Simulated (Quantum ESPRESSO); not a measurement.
## Energy of SnAu along an even scaling of the cell

System: SnAu (4 atoms in the cell).
Method: Kohn-Sham DFT of a periodic cell, LDA, GBRV 1.5 LDA, no spin polarisation (Quantum ESPRESSO 7.5).

The 7 runs differ only in the geometry, by an even scaling of the cell at fixed fractional positions. The structure derives from an entry of the Crystallography Open Database.

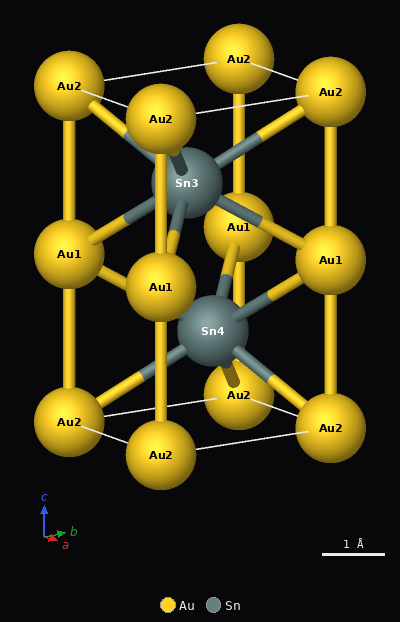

Figure 1. The structure of run 4 (ball-and-stick view of the cell of the calculation, seen slightly off an axis; atoms are numbered from 1 in the order of the input). An atom can appear more than once, as a periodic image.

### Input of run 4
```
&CONTROL
  calculation = 'scf'
  prefix = 'pwscf'
  outdir = './tmp'
  pseudo_dir = './pseudo'
  tstress = .true.
  disk_io = 'nowf'
/
&SYSTEM
  ibrav = 0
  nat = 4
  ntyp = 2
  ecutwfc = 68
  ecutrho = 544
  nbnd = 34
  occupations = 'smearing'
  smearing = 'fd'
  degauss = 0.00367493
/
&ELECTRONS
  conv_thr = 8d-10
  electron_maxstep = 120
  mixing_beta = 0.5
/
ATOMIC_SPECIES
Au   196.9666 au_lda_v1.uspp.F.UPF
Sn   118.7100 sn_lda_v1.4.uspp.F.UPF
CELL_PARAMETERS angstrom
   4.3140000000    0.0000000000    0.0000000000
  -2.1570000000    3.7360335919    0.0000000000
   0.0000000000    0.0000000000    5.5120000000
ATOMIC_POSITIONS crystal
Au     0.0000000000    0.0000000000    0.5000000000
Au     0.0000000000    0.0000000000    0.0000000000
Sn     0.6666666667    0.3333333333    0.7500000000
Sn     0.3333333333    0.6666666667    0.2500000000
K_POINTS automatic
7 7 5 0 0 0
```

Command:
```bash
OMP_NUM_THREADS=1 mpirun -n 2 pw.x -nk 2 -in pw.in > pw.out
```

Run 5 differs from it as follows:
```diff
-   4.3140000000    0.0000000000    0.0000000000
-  -2.1570000000    3.7360335919    0.0000000000
-   0.0000000000    0.0000000000    5.5120000000
+   4.3425703690    0.0000000000    0.0000000000
+  -2.1712851845    3.7607762573    0.0000000000
+   0.0000000000    0.0000000000    5.5485043751
```

### Results, with one run withheld

```tsv
run	volume per atom (Å³)	free energy per atom, from the lowest run given (meV)	pressure (GPa)
1	20.877	16.80	5.28
2	21.321	5.16	2.77
3	21.765	0.00	0.60
4	22.210	0.44	−1.28
5	22.654	?	?
6	23.098	15.38	−4.39
7	23.542	28.89	−5.71
```

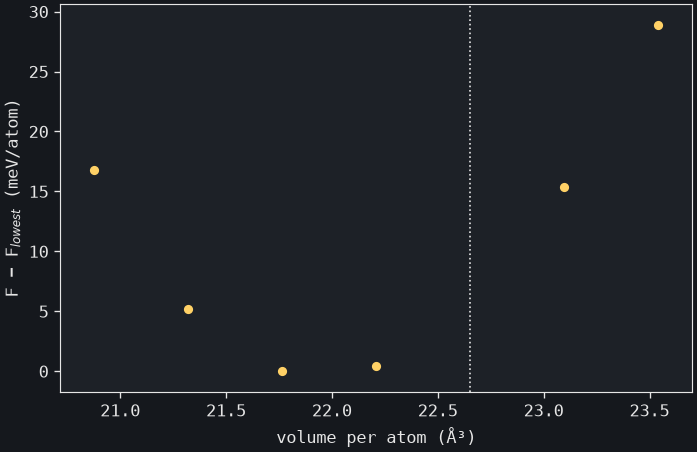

Figure 2. Free energy per atom of the runs given; the dotted line marks run 5.

What should run 5 give?

A cubic polynomial in V^(−2/3) (the Birch–Murnaghan form), fitted to the 6 runs given, misses them by at most 0.04 meV per atom. With x = V^(−2/3) − 0.12697 Å⁻², it reads F = −0.16982 − 1048.4 x + 8.8796e+05 x² + 5.0084e+06 x³ (meV per atom). At run 5 it gives 5.75 meV per atom, and the run itself gives 5.76. The slope of the fit gives a pressure −dF/dV of −2.74 GPa there, and the run prints −2.92 GPa. The two needn't agree exactly: the fit is approximate, and the printed stress carries an error of its own. The fit has its minimum at 21.950 Å³ per atom, where V d²F/dV² gives 94.7 GPa. Cell shape and fractional positions are held, so this is the stiffness under even scaling; the relaxed bulk modulus wasn't computed.

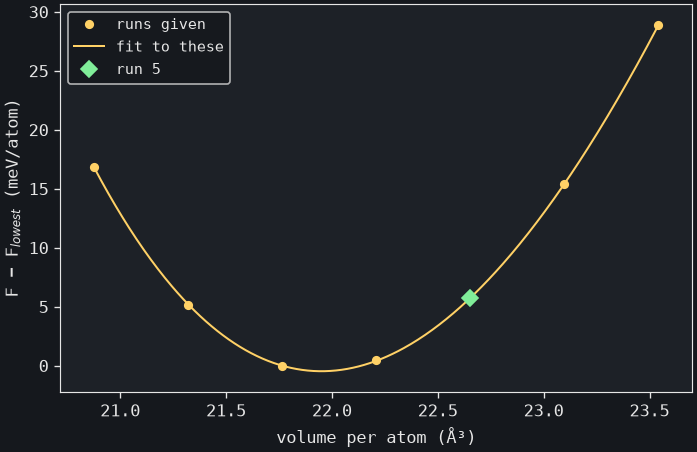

Figure 3. The fit and the withheld run.

### Some lines of the output (run 5)
```
[...]
     total energy              =    -547.55594234 Ry
     total energy              =    -547.69472805 Ry
     total energy              =    -547.70042365 Ry
     total energy              =    -547.70088247 Ry
     total energy              =    -547.70096393 Ry
     total energy              =    -547.70097028 Ry
     total energy              =    -547.70097037 Ry
     total energy              =    -547.70097038 Ry
     total energy              =    -547.70097039 Ry
     the Fermi energy is    11.9625 ev
!    total energy              =    -547.70097039 Ry
     The total energy is F=E-TS. E is the sum of the following terms:
     Computing stress (Cartesian axis) and pressure
          total   stress  (Ry/bohr**3)                   (kbar)     P=      -29.15
```

Notes: Spin–orbit coupling is left out, which matters for Au.

Run times: 7 timed runs behind this (LDA single point; inputs of 4 atoms) took 42 to 51 s of wall time each (median 46 s), on 2 MPI ranks of Intel Xeon 6975P-C (Granite Rapids). The hosts were shared with other jobs.
